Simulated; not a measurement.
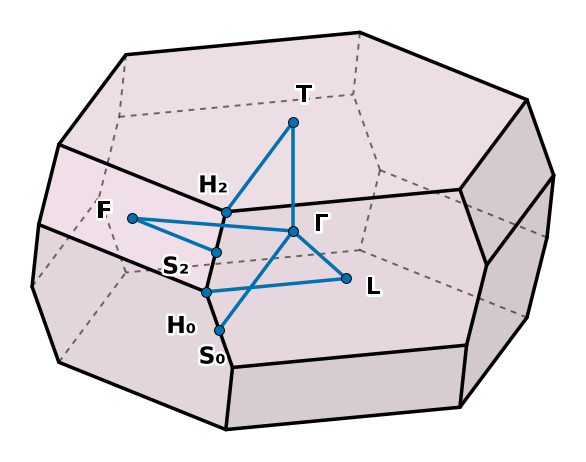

For Cd2SeS, the end point of a relaxation with the program, DFT, r2SCAN, plane waves, PAW; the starting structure was generated, so it need not be a known form of this composition: the figure shows the first Brillouin zone with its special points and a band path. Geometry calculated from the standardised cell; symmetry tolerance 0.002 Å.

Labels and path follow the convention of Hinuma et al. (2017), as computed by seekpath.

Question: Name the Bravais lattice of the crystal.

Answer: A rhombohedral lattice (hR; extended symbol hR1). The zone is a truncated octahedron in its combinatorial type: 14 faces (6 with 4 edges, 8 with 6 edges), 36 edges, 24 vertices.

Question: In which order does the conventional band path visit the special points?

Answer: Γ–T–H₂ | H₀–L–Γ–S₀ | S₂–F–Γ

Timing: the r2SCAN relaxation behind this (4 atoms in its input) took 2.2 min of wall time on 2 threads (processor not recorded). The program was a development build.
